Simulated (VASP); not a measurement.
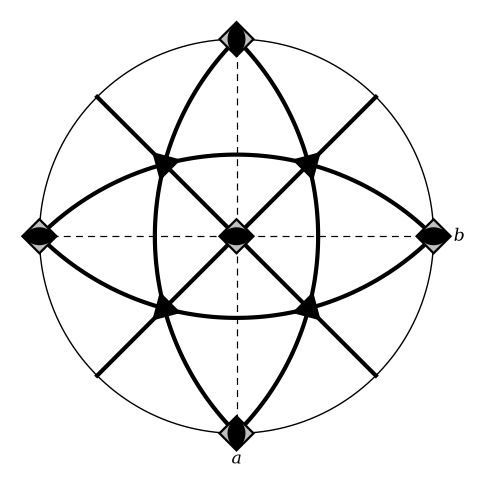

Stereographic projection: heavy lines are mirror planes (a heavy rim: a mirror in the plane of the page); lens, triangle, square and hexagon are 2-, 3-, 4- and 6-fold axes, a lens in an open square is −4, a triangle in an open hexagon −6; thin dashed diameters join the ends of axes that lie in the page; a small open circle marks inversion. The c axis points at the viewer. Computed from the symmetry operations of a computed or model structure of composition AlP.

Identify the point group and its elements.

-43m (Td), order 24, cubic system: three −4 axes, four threefold axes, six mirror planes.

Which physical properties does it allow?

It is not centrosymmetric; not polar, but piezoelectricity is allowed; it is not chiral.

The PBEsol single point behind this (2 atoms in its input) took 7 s (wall time) on one MPI rank of Intel Xeon Platinum 8559C (Emerald Rapids). Launch command: `mpirun -np 1 vasp_std > vasp.out`. The host was shared with other jobs.
